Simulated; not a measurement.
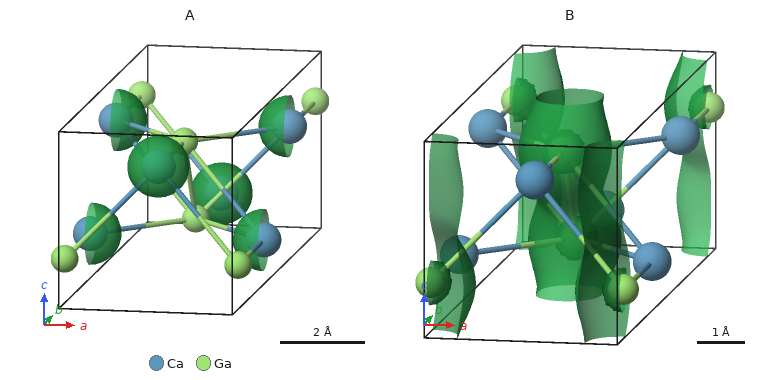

CaGa: densities of the states in two energy windows, as isosurfaces (each at a level of its own) in the conventional cell.

Space group Cmcm. The cell comes from a database of computed structures, not from a measurement.

Level of theory: DFT PBE, scalar-relativistic, plane waves, PAW.

Core electrons are frozen (PAW), so the fields are smoothed inside the atomic spheres.

### Match the panels to the energy ranges (zero at the Fermi level): −22.25 to −22.06 eV and −8.2 to −5.4 eV.

Panel A: −22.25 to −22.06 eV, a separate group of bands (semicore or deep states), mainly Ca 3p (over 95 %).
Panel B: −8.2 to −5.4 eV, the lower third of the occupied valence band, mainly Ga 4s (70 %), Ga 4p (20 %) and Ca 4s (10 %).
The characters are Löwdin shares on a minimal set of atomic orbitals. At the bottom of an sp band the diffuse p orbitals of such a set take a share of s-like charge between the atoms, so the p share there is overstated.

Of two timed runs behind this (inputs of 4 atoms), the shorter took 20 s of wall time and the longer 52 s, on one thread of Arm Neoverse V1. The hosts were shared, so the times are rough. The program was a development build.
